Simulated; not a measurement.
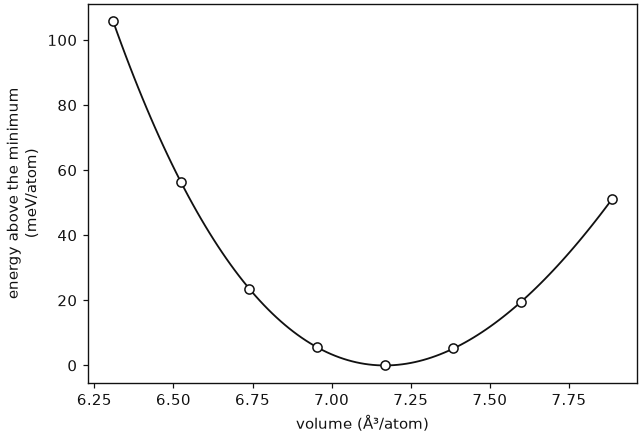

Energy above the minimum against volume for FeB₄, space group Pnnm (No. 58).

A third-order Birch–Murnaghan fit gives V0 = 7.17 Å³/atom, B0 = 267 GPa and B′ = 4.0. The energy above the minimum is 105.8 meV/atom at volume 6.309 Å³/atom and 51.1 meV/atom at 7.886 Å³/atom; the lowest computed point is at volume 7.169 Å³/atom (0.0 meV/atom), and no other minimum shows. The solid is metallic at every point.

How it was computed, with an electronic-structure code: third-order Birch-Murnaghan fit to density functional energies at scaled volumes of the given relaxed cell, shape and atoms relaxed at each volume (as far as symmetry leaves them free); energies count from the fitted minimum; plane waves with PAW datasets, Γ-centred k mesh. Level: PBE, no spin polarisation.

- wave cutoff: 420 eV
- k mesh: 8×8×12
- occupations: Gaussian
- smearing width: 0.1 eV

Cell as given: a = 4.519 Å, b = 5.279 Å, c = 3.006 Å, α = 90.00°, β = 90.00°, γ = 90.00°; 10 atoms.

Limits of the calculation: no spin polarisation, a magnetic state may lie lower.

Wall times with 10 atoms in the input, where recorded: PBE fixed-volume relaxation (7 runs), 84 s to 2.3 min each; PBE cell relaxation, 1.9 min. They ran on 2 threads of Arm Neoverse V1. This isn't a like-for-like benchmark. The hosts were shared, so the times are rough. The program was a development build.
